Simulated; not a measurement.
# WS2: what the fields show

Input file:

```
crystal:
  lattice:
    - [3.2218469041, 0.0, 0.0]
    - [-1.6109234521, 2.7902012661, 0.0]
    - [0.0, 0.0, 12.6644925478]
  atoms:
    - { symbol: W, position: [0.6666666667, 0.3333333333, 0.75] }
    - { symbol: W, position: [0.3333333333, 0.6666666667, 0.25] }
    - { symbol: S, position: [0.6666666667, 0.3333333333, 0.375] }
    - { symbol: S, position: [0.3333333333, 0.6666666667, 0.875] }
    - { symbol: S, position: [0.6666666667, 0.3333333333, 0.125] }
    - { symbol: S, position: [0.3333333333, 0.6666666667, 0.625] }
hamiltonian:
  xc: pbe
  pseudopotentials: { kind: paw, core: small }
kpoints:
  mp_grid: { grid: [10, 10, 3] }
scf:
  occupations: { method: fermi_dirac, width: 0.05 }
output:
  forces: true
  stress: true
  eigenvalues: true
  write_density: true
  write_potential: true
  elf: true
  volumetric_format: npy
```

Run with:

```sh
dft run input.yaml --threads 2 --pin off --max-ram 5120MiB --backend cpu --events-out ev --progress --plain --runs-dir out
```

Below, planes, directions and counts refer to the conventional cell (a = 3.22 Å, b = 3.22 Å, c = 12.66 Å, α = 90.00°, β = 90.00°, γ = 120.00°).

Space group P6₃/mmc; not relaxed (largest force 0.5 eV/Å); computed pressure about −4 GPa in this cell.

These are results of Kohn-Sham DFT of a periodic cell, PBE, built-in PAW small core, not measurements.

The density is the valence pseudo-density of a PAW calculation; it isn't the true density close to the nuclei.

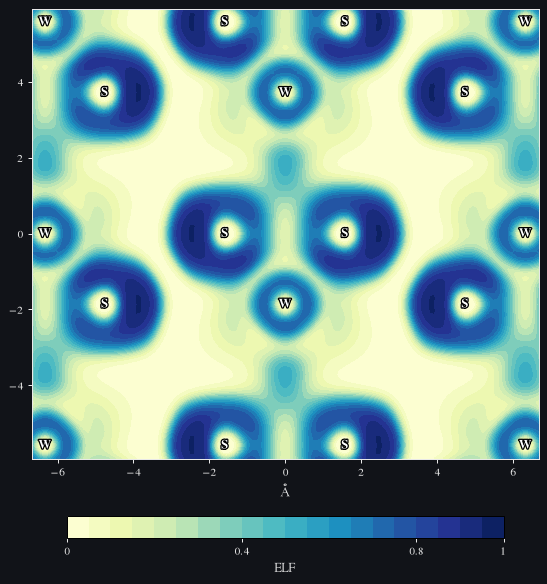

Figure 1. Electron localisation function on the (110) plane of the conventional cell.

> Interpret the plot.

Atoms in the plane: W and S. W–S (2.44 Å): the ELF peaks at about 0.85 in the valence shell of S, 0.8 Å from its nucleus, and is about 0.50 at the midpoint. The features right at W lie inside the PAW spheres, where the map follows smoothed inner orbitals and isn't to be read closely.

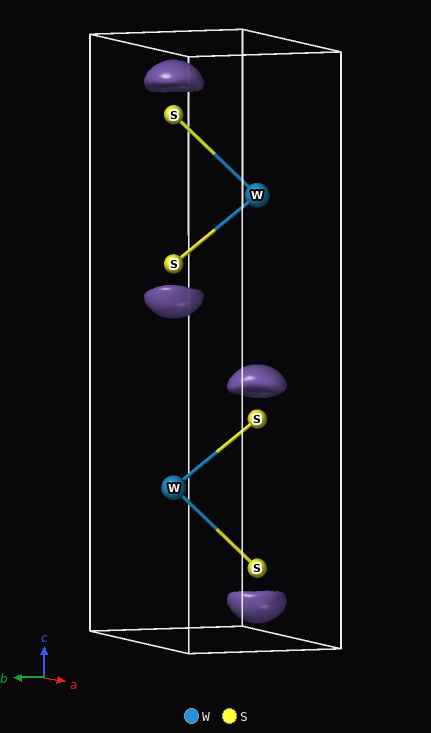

Figure 2. Isosurface of the electron localisation function at 0.9 (purple), seen at an oblique angle. Only the valence region is drawn (cores and ρ < 0.01 e/Å³ removed). Sticks mark near contacts.

> Where are the electrons localised?

At this value the surface marks out four lobes on S, pointing away from the bonds (lone pairs), counted in one cell of 6 atoms. Regions shared between cells count once.

> Does the calculation make it a metal, or give it a gap?

It is gapped, with a Kohn–Sham gap of 1.2 eV at the computed k-points (the band edges may lie off the mesh, which would make the gap smaller).

Run time: the PBE single point behind this (6 atoms in its input) took 4.9 s of wall time on 2 threads of Intel Xeon Platinum 8259CL (Skylake/Cascade Lake), with a peak memory of 0.47 GiB. The host was shared, and the program was a development build.
